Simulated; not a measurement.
System: a slab cut from WO₂ (slab content W₁₀O₂₀), space group P4_2/mnm (No. 136).

Starting cell:
```xyz
6
Lattice="4.9552 0.0000 0.0000 0.0000 4.9552 0.0000 0.0000 0.0000 2.6697" Properties=species:S:1:pos:R:3 pbc="T T T"
W     0.0000    0.0000    0.0000
W     2.4776    2.4776    1.3349
O     1.3889    1.3889    0.0000
O     1.0887    3.8665    1.3349
O     3.5663    3.5663    0.0000
O     3.8665    1.0887    1.3349
```

One of the inputs:
```
crystal:
  lattice:
    - [4.9551649412, 0.0, 0.0]
    - [0.0, 5.6285904994, 0.0]
    - [0.0, 0.0, 25.7188544494]
  atoms:
    - { symbol: O, position: [0.2196830232, 0.057773892, 0.2916148546] }
    - { symbol: O, position: [0.2803169768, 0.557773892, 0.2916148546] }
    - { symbol: W, position: [0.0, 0.7750271633, 0.3172314222] }
    - { symbol: W, position: [0.5, 0.2750271633, 0.3172314222] }
    - { symbol: O, position: [0.7196830232, 0.9922804346, 0.3428479898] }
    - { symbol: O, position: [0.7803169768, 0.4922804346, 0.3428479898] }
    - { symbol: O, position: [0.2196830232, 0.8328010553, 0.3829991435] }
    - { symbol: O, position: [0.2803169768, 0.3328010553, 0.3829991435] }
    - { symbol: W, position: [0.0, 0.5500543266, 0.4086157111] }
    - { symbol: W, position: [0.5, 0.0500543266, 0.4086157111] }
    - { symbol: O, position: [0.7196830232, 0.767307598, 0.4342322787] }
    - { symbol: O, position: [0.7803169768, 0.267307598, 0.4342322787] }
    - { symbol: O, position: [0.2196830232, 0.6078282186, 0.4743834324] }
    - { symbol: O, position: [0.2803169768, 0.1078282186, 0.4743834324] }
    - { symbol: W, position: [0.0, 0.3250814899, 0.5] }
    - { symbol: W, position: [0.5, 0.8250814899, 0.5] }
    - { symbol: O, position: [0.7196830232, 0.5423347613, 0.5256165676] }
    - { symbol: O, position: [0.7803169768, 0.0423347613, 0.5256165676] }
    - { symbol: O, position: [0.2196830232, 0.3828553819, 0.5657677213] }
    - { symbol: O, position: [0.2803169768, 0.8828553819, 0.5657677213] }
    - { symbol: W, position: [0.0, 0.1001086533, 0.5913842889] }
    - { symbol: W, position: [0.5, 0.6001086533, 0.5913842889] }
    - { symbol: O, position: [0.7196830232, 0.3173619246, 0.6170008565] }
    - { symbol: O, position: [0.7803169768, 0.8173619246, 0.6170008565] }
    - { symbol: O, position: [0.2196830232, 0.1578825452, 0.6571520102] }
    - { symbol: O, position: [0.2803169768, 0.6578825452, 0.6571520102] }
    - { symbol: W, position: [0.0, 0.8751358166, 0.6827685778] }
    - { symbol: W, position: [0.5, 0.3751358166, 0.6827685778] }
    - { symbol: O, position: [0.7196830232, 0.0923890879, 0.7083851454] }
    - { symbol: O, position: [0.7803169768, 0.5923890879, 0.7083851454] }
basis:
  ecutwfc: 420
kpoints:
  mp_grid: { grid: [7, 6, 1] }
hamiltonian:
  xc: pbesol
scf:
  occupations: { method: gaussian, width: 0.1 }
output:
  forces: true
  eigenvalues: true
relax:
  adjacent_minimum: "off"
  f_tol: 0.02
  max_steps: 60
efield:
  axis: 3
  dipole_correction: true
  ramp_width: 0.04
```

Run as:
```bash
dft run input.yaml --threads 4 --pin off --max-ram 10240MiB --backend cpu --events-out ev --progress --plain --runs-dir out
```

Calculation: spacing and rumpling of the atomic planes of a slab cut from the relaxed bulk cell along the Miller plane (conventional indices), bottom to top, after all atoms relax, plane waves with PAW datasets, Γ-centred k mesh. Level: PBEsol, no spin polarisation.

- space group in which the indices count: 136
- Miller index h: 1
- Miller index k: 0
- Miller index l: 1
- top plane: O
- bottom plane: O
- planes: 15
- surface cell: (1, 1)
- slab thickness as cut: 10.72 Å
- vacuum: 15 Å
- surface area: 27.89 Å²
- surface a: 4.955 Å
- surface b: 5.629 Å
- surface angle: 90 °
- slab atoms: 30
- wave cutoff: 420 eV
- k mesh: 7×6×1
- occupations: Gaussian
- smearing width: 0.1 eV
- boundary: dipole corrected

What does the calculation give for the spacing change of each pair of planes? The cases: 1–2; 2–3; 3–4; 4–5; 5–6; 6–7; 7–8; 8–9; 9–10; 10–11; 11–12; 12–13; 13–14; 14–15.

The least value, −0.192 Å, is that of 2–3 and 13–14, and the largest, 0.103 Å, that of 3–4 and 12–13.

| pair of planes | spacing change (Å) | spacing to next (Å) | content of the two planes |
| --- | --- | --- | --- |
| 1–2 | 0.018 | 0.677 | O2 and W2 |
| 2–3 | −0.192 | 0.467 | W2 and O2 |
| 3–4 | 0.103 | 1.136 | O2 and O2 |
| 4–5 | −0.032 | 0.627 | O2 and W2 |
| 5–6 | 0.005 | 0.664 | W2 and O2 |
| 6–7 | 0.029 | 1.061 | O2 and O2 |
| 7–8 | −0.010 | 0.649 | O2 and W2 |
| 8–9 | −0.010 | 0.649 | W2 and O2 |
| 9–10 | 0.029 | 1.061 | O2 and O2 |
| 10–11 | 0.005 | 0.664 | O2 and W2 |
| 11–12 | −0.032 | 0.627 | W2 and O2 |
| 12–13 | 0.103 | 1.136 | O2 and O2 |
| 13–14 | −0.192 | 0.467 | O2 and W2 |
| 14–15 | 0.018 | 0.677 | W2 and O2 |

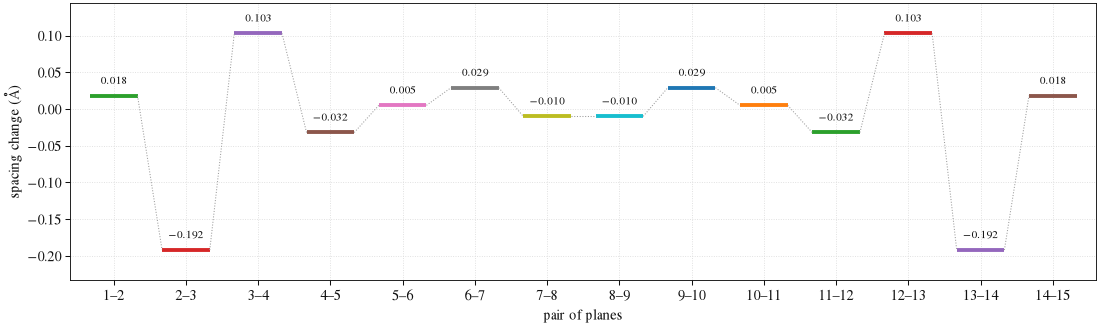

Note: k mesh lowers the symmetry; no spin polarisation, a magnetic state may lie lower; xc potential rough in thin density.

Wall-clock times: PBEsol cell relaxation (6 atoms), 6.4 s; PBEsol single point (2 runs, 6 to 30 atoms), 1.4 s to 2.3 min each; PBEsol relaxation (30 atoms), 11 min. They ran on 4 threads of AMD EPYC 9R45 (Zen 5) or Intel Xeon at 2.5 GHz (Skylake/Cascade Lake). This isn't a like-for-like benchmark. The hosts were shared, so the times are rough. The program was a development build.
